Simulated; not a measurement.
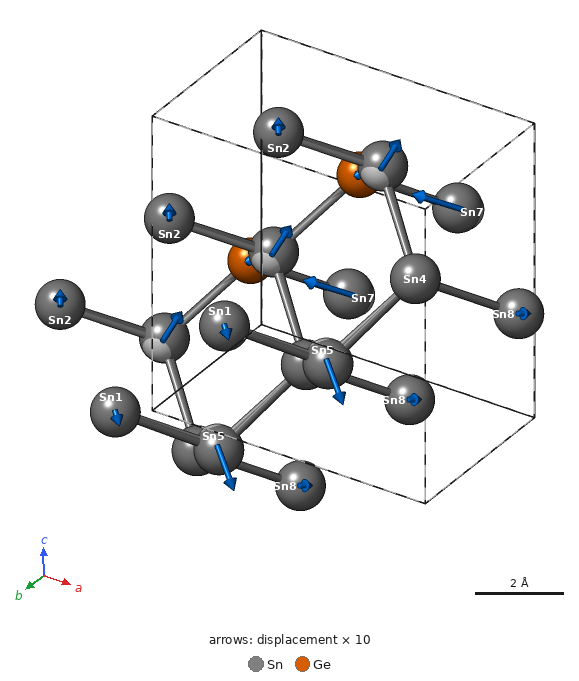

A relaxation of a crystal of Sn7Ge (set up in Pm). The starting structure is drawn faded, the final one solid; blue arrows show the displacements, magnified 10 times.

A ball-and-stick model of the cell of the calculation, reduced to other axes, repeated 1 × 2 × 1 with one cell outlined, seen from a free direction. Lengths and directions refer to the drawn axes.

Case: 7 of 8 Ge sites taken by Sn, cell and atoms relaxed.

These are results of an electronic-structure code, DFT PBEsol, scalar-relativistic, plane waves, PAW, not measurements.

Input file:
```yaml
crystal:
  lattice:
    - [2.2668984006, 3.9263832054, 0.0]
    - [0.0, 0.0, 7.4572879894]
    - [6.8006952018, -3.9263832054, 0.0]
  atoms:
    - { symbol: Sn, position: [0.5, 0.0626999902, 0.1666666667] }
    - { symbol: Sn, position: [0.0, 0.0626999902, 0.6666666667] }
    - { symbol: Ge, position: [0.5, 0.5626999902, 0.8333333333] }
    - { symbol: Sn, position: [0.0, 0.5626999902, 0.3333333333] }
    - { symbol: Sn, position: [0.5, 0.4373000098, 0.1666666667] }
    - { symbol: Sn, position: [0.0, 0.4373000098, 0.6666666667] }
    - { symbol: Sn, position: [0.5, 0.9373000098, 0.8333333333] }
    - { symbol: Sn, position: [0.0, 0.9373000098, 0.3333333333] }
basis:
  ecutwfc: 420
kpoints:
  mp_grid: { grid: [8, 6, 6] }
hamiltonian:
  xc: pbesol
scf:
  occupations: { method: gaussian, width: 0.1 }
output:
  forces: true
  stress: true
  eigenvalues: true
  write_density: true
  write_potential: true
  elf: true
  volumetric_format: npy
relax:
  adjacent_minimum: "off"
  f_tol: 0.015
  max_steps: 60
  cell: { stress_tol: 0.15 }
```

Command:
```bash
dft run input.yaml --threads 1 --pin off --max-ram 2560MiB --backend cpu --events-out ev --progress --plain --runs-dir out
```

**Which element moves most?**

Tin: up to 0.14 Å, against 0.02 Å for germanium.

**Describe the change and its energy.**

Sn7 moves most relative to the cell: 0.14 Å along −a. By element the largest moves are Sn 0.14 Å, Ge 0.02 Å. Cell: a 7.457 → 7.461 Å (0.0 %), b 4.534 → 4.536 Å (0.0 %), c 7.853 → 7.859 Å (+0.1 %). Volume +0.2 %. Near-neighbour distances that change, for instance: Ge3–Sn7 2.794 → 2.673 Å, Ge3–Sn5 2.780 → 2.668 Å, Sn4–Sn6 2.780 → 2.855 Å, Ge3–Sn6 2.780 → 2.708 Å. Among the angles between lasting bonds that change: Ge3–Sn6–Ge3 109.3° → 113.8°, Sn6–Ge3–Sn6 109.3° → 113.8°, Sn1–Sn7–Sn2 109.3° → 105.3°. The space group stays Pm (No. 6). After 4 accepted moves (5 points after the start) the energy has fallen by 0.169 eV per cell of the calculation. Largest force component: 0.83 eV/Å at the start, 0.0035 eV/Å at the end. Pressure: 0.38 GPa at the start and 0.00 GPa at the end. The SCF was repeated once at an unchanged geometry on a basis and grid sized afresh for the cell, which shifted the energy by 0.1 meV per cell of the calculation at most.

Cost: the PBEsol cell relaxation behind this (8 atoms in its input) needed 11 min of wall time on one thread of Intel Xeon 6975P-C (Granite Rapids), with a peak memory of 1.5 GiB. The host was shared, so the time is rough. The program was a development build.
